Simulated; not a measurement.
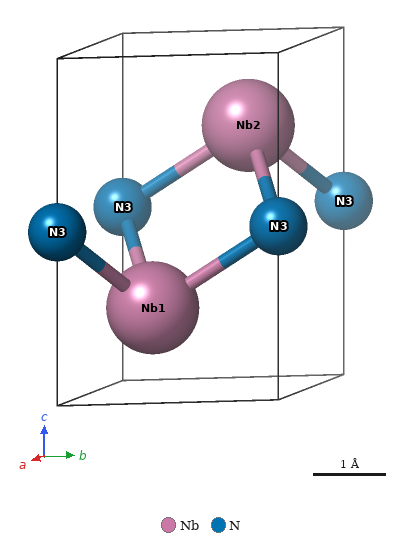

**Figure 1.** The input geometry (ball-and-stick view of the cell of the calculation, seen slightly off an axis; atoms are numbered from 1 in the order of the input).

## Run report: Nb₂N, single-point calculation

Nb₂N (3 atoms in the cell), set up with DFT PBE, scalar-relativistic, plane waves, PAW.

The structure derives from a Materials Project entry. It belongs to a series of runs on one base structure; here: input drawn at random.

### Input
```yaml
crystal:
  lattice:
    - [3.1574200603, 0.0, 0.0]
    - [-1.5787100301, 2.7344059826, 0.0]
    - [0.0, 0.0, 4.856693]
  atoms:
    - { symbol: Nb, position: [0.6666666667, 0.3333333333, 0.25242] }
    - { symbol: Nb, position: [0.3333333333, 0.6666666667, 0.74758] }
    - { symbol: "N", position: [0.0, 0.0, 0.5] }
basis:
  ecutwfc: 420
kpoints:
  mp_grid: { kspacing: 0.53 }
hamiltonian:
  xc: pbe
scf:
  occupations: { method: gaussian, width: 0.1 }
  max_iter: 3
output:
  forces: true
  stress: true
  eigenvalues: true
  bader: true
magnetization:
  magnetic_field: [0, 0, 5]
```

Command:
```bash
dft run input.yaml --threads 1 --pin off --max-ram 1331MiB --backend cpu --events-out ev --progress --plain --runs-dir out
```

### The program's output
```
Error: inconsistent input (magnetization.spin_polarized): false but per-atom `spin:`, `per_species`, `initial_magnetization`, `magnetic_field`, or `spin_locking` is set
```

### Outcome

- outcome: refused by the program
- space group (tolerance 0.01 Å): P-3m1 (164)
- hardware: 1 CPU thread, shared host

### Diagnosis

The program refused the input: “inconsistent input (magnetization.spin_polarized): false but per-atom `spin:`, `per_species`, `initial_magnetization`, `magnetic_field`, or `spin_locking` is set”

Timing: the PBE single point behind this (3 atoms in its input) lasted 0.02 s of wall time on one thread (processor not recorded). The program was a development build.
